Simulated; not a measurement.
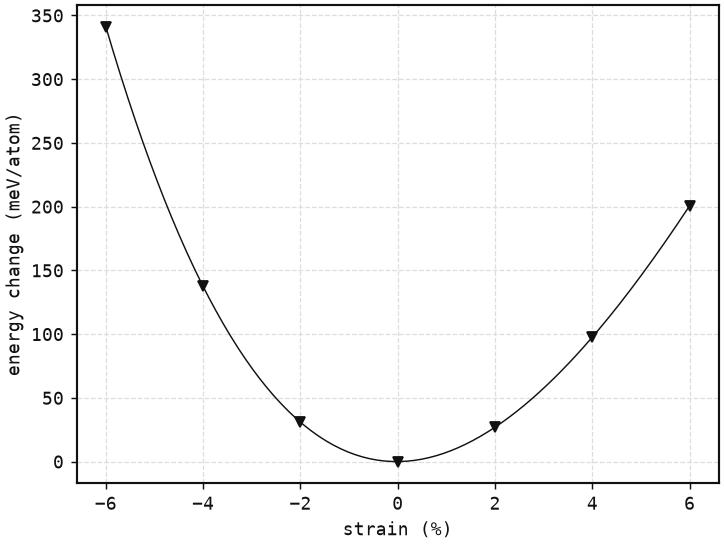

The plot gives the computed energy change against strain.

Computed with an electronic-structure code: energy, stress and cell of a relaxed crystal along a series of strains, atoms and what the cell freedom names relaxed within the symmetry; stress is positive in compression; plane waves with PAW datasets, Γ-centred k mesh; energies extrapolated to zero smearing. Level: PBE, no spin polarisation.

Q: For which of these solids was it computed?
A. GaSb, P6_3mc (No. 186), 30.0 Å³/atom, strain kind biaxial ab
B. Pd, P6_3/mmc (No. 194), 15.4 Å³/atom, strain kind isotropic
C. OsO₂, P4_2/mnm (No. 136), 10.9 Å³/atom, strain kind uniaxial c
D. CsHgCl₃, Pm-3m (No. 221), 31.4 Å³/atom, strain kind uniaxial c

A: B, Pd: energy change from 0 meV/atom to 341 meV/atom. The others give: GaSb, energy change from 0.00 meV/atom to 19.44 meV/atom; CsHgCl₃, energy change from 0.00 meV/atom to 7.47 meV/atom; OsO₂, energy change from 0.00 meV/atom to 57.47 meV/atom.

For GaSb, limits of the calculation: bands touch, and spin-orbit coupling could open a gap.

For OsO₂, limits of the calculation: no spin polarisation, a magnetic state may lie lower; stress is not monotonic along the series.

Wall-clock times with 4 to 6 atoms in the input: PBE single point (10 runs), 8.1 to 47 s each; PBE cell relaxation (18 runs), 83 s to 4.2 min each. They ran on one thread of Arm Neoverse V1 or Arm Neoverse V2. This isn't a like-for-like benchmark. The hosts were shared, so the times are rough. The program was a development build.
